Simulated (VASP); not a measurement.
System: CdI2-type MgBr₂, space group P-3m1 (No. 164), 3 atoms in the cell.

```cif
data_structure
_symmetry_space_group_name_H-M 'P 1'
_symmetry_Int_Tables_number 1
_cell_length_a 3.8575
_cell_length_b 3.8575
_cell_length_c 6.4019
_cell_angle_alpha 90.000
_cell_angle_beta 90.000
_cell_angle_gamma 120.000
_cell_volume 82.50
loop_
_atom_site_label
_atom_site_type_symbol
_atom_site_fract_x
_atom_site_fract_y
_atom_site_fract_z
_atom_site_occupancy
Mg1 Mg 0.00000 0.00000 0.00000 1
Br1 Br 0.33333 0.66667 0.23348 1
Br2 Br 0.66667 0.33333 0.76652 1
```

Level of theory: LDA, VASP PAW LDA potentials, release 64 (Mg, Br), no spin polarisation, no spin-orbit coupling, 8×8×4 k mesh in the self-consistent step, 520 eV cutoff, Fermi-Dirac smearing of 0.02 eV; code VASP 6.6.1.

What does the calculation give for the electronic structure?

There is a gap; over the k points computed it is 4.01 eV. By projected weight, the top eV of the valence band is Br p almost alone (inside the spheres). The tallest peak in the window is at −0.5 eV; by projected weight it is Br p almost alone (inside the spheres).

The density of states was taken on a 12×12×6 mesh with the tetrahedron method. Spin-orbit coupling is left out, which matters for Br. LDA, GGA and most meta-GGA functionals understate gaps.

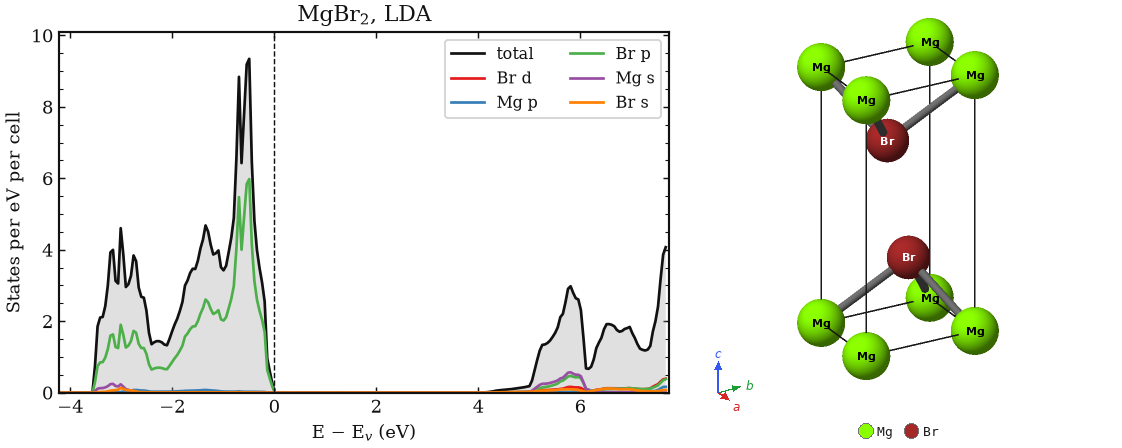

Density of states, beside the structure. Energies are counted from the top of the valence band. The partial curves are projected inside the PAW spheres; the rest of the total lies in parts that aren't drawn and between the spheres.

Run time: the VASP run behind this (3 atoms in its input) took 42 s of wall time on one MPI rank of Intel Xeon 6975P-C (Granite Rapids). Command: `mpirun -np 1 vasp_std > vasp.out`. The host was shared with other jobs.
